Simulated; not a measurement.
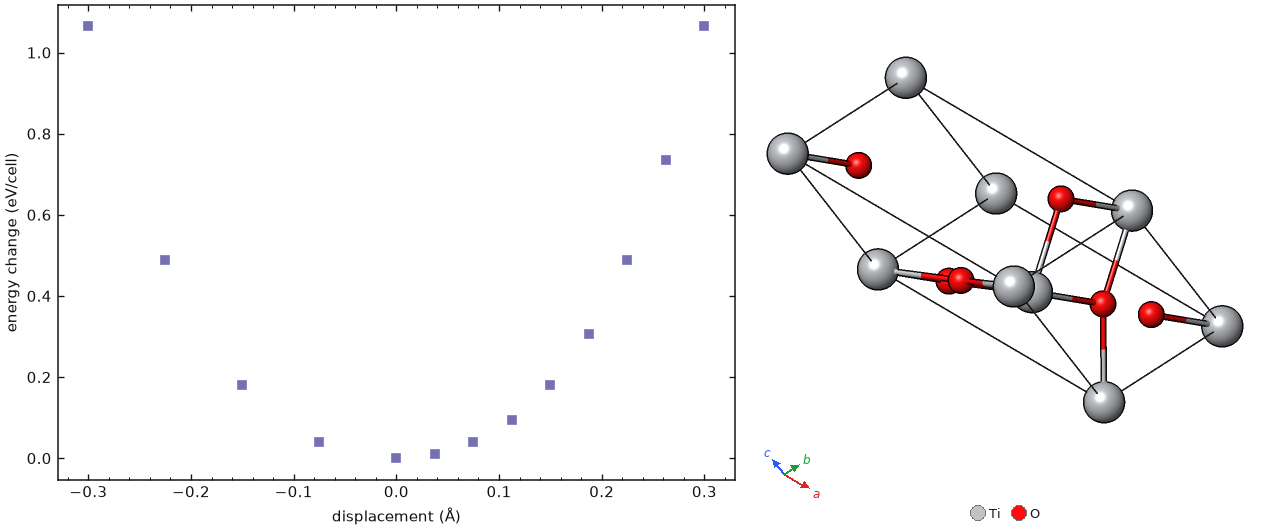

The figure shows the energy change against displacement for TiO₂, space group I4_1/amd (No. 141). The cell is drawn beside the plot.

The given structure:
```xyz
6
Lattice="-1.8983 1.8983 4.8307 1.8983 -1.8983 4.8307 1.8983 1.8983 -4.8307" Properties=species:S:1:pos:R:3 pbc="T T T"
Ti    0.0000    0.0000    0.0000
Ti    0.0000    1.8983    2.4154
O     0.0000    0.0000    1.9913
O     0.0000    1.8983    4.4067
O     0.0000    1.8983    0.4240
O     0.0000    0.0000    7.6701
```

How it was computed, with an electronic-structure code: all atoms of one element of a crystal moved along a line, all else fixed, by plane-wave density functional theory with PAW datasets, free energies less that of the undisturbed cell; scalar-relativistic. Level: r2SCAN+U, no spin polarisation.

wave cutoff 500 eV; k mesh 8×8×8; occupations Gaussian; smearing width 0.05 eV; k shift (0, 0, 0) (mesh steps); start relaxed; moved element O; direction (0, 1, 0) (Cartesian unit vector).

The points at displacement −0.225, −0.075, 0.15 and 0.3 follow from computed ones by symmetry.

**Is the starting structure at a minimum along this coordinate?**

Yes: the energy rises on both sides of the starting structure, which is therefore a minimum along this path.

**What does the calculation give for the harmonic force constant k (E = k x²/2 near the start)?**

13.2 eV/Å².

The computed values:

```csv
displacement (Å),energy change (eV/cell)
-0.3000,1.06
-0.2250,0.49
-0.1500,0.18
-0.0750,0.04
0.0000,0.00
0.0375,0.01
0.0750,0.04
0.1125,0.09
0.1500,0.18
0.1875,0.31
0.2250,0.49
0.2625,0.73
0.3000,1.06
```

Time and hardware: 9 of the runs behind this (r2SCAN+U single point; inputs of 6 atoms) took 28 to 51 s of wall time each (median 44 s), on one thread of Intel Xeon Platinum 8488C (Sapphire Rapids). Launch command: `dft run input.yaml --threads 1 --pin off --max-ram 2560MiB --backend cpu --events-out ev --progress --plain --runs-dir out`. The hosts were shared, so the times are rough. The program was a development build.
